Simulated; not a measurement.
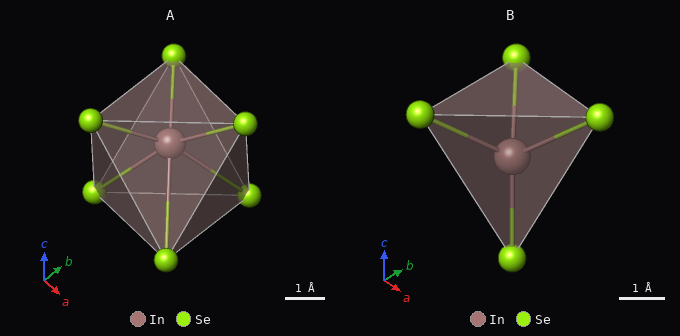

Coordination polyhedra in In₂Se₃ (R3m). Continuous shape measures are computed against ideal polyhedra (0 is ideal; above about 3 the distortion is strong). Origin: the geometry relaxed with DFT PBE+D3(BJ), scalar-relativistic, plane waves, PAW.

Question: Name each polyhedron.

Answer: A. In2 site, InSe6: a slightly distorted octahedron (coordination number 6, S = 0.38; next best trigonal prism, S = 16.4); mean bond 2.93 Å.
B. In1 site, InSe4: a clearly distorted tetrahedron (coordination number 4, S = 1.31; next best see-saw, S = 8.1); mean bond 2.68 Å.

The PBE+D3(BJ) cell relaxation behind this (5 atoms in its input) took 1.7 min on 2 threads of Intel Xeon Platinum 8559C (Emerald Rapids), with a peak memory of 0.74 GiB. The host was shared, and the program was a development build.
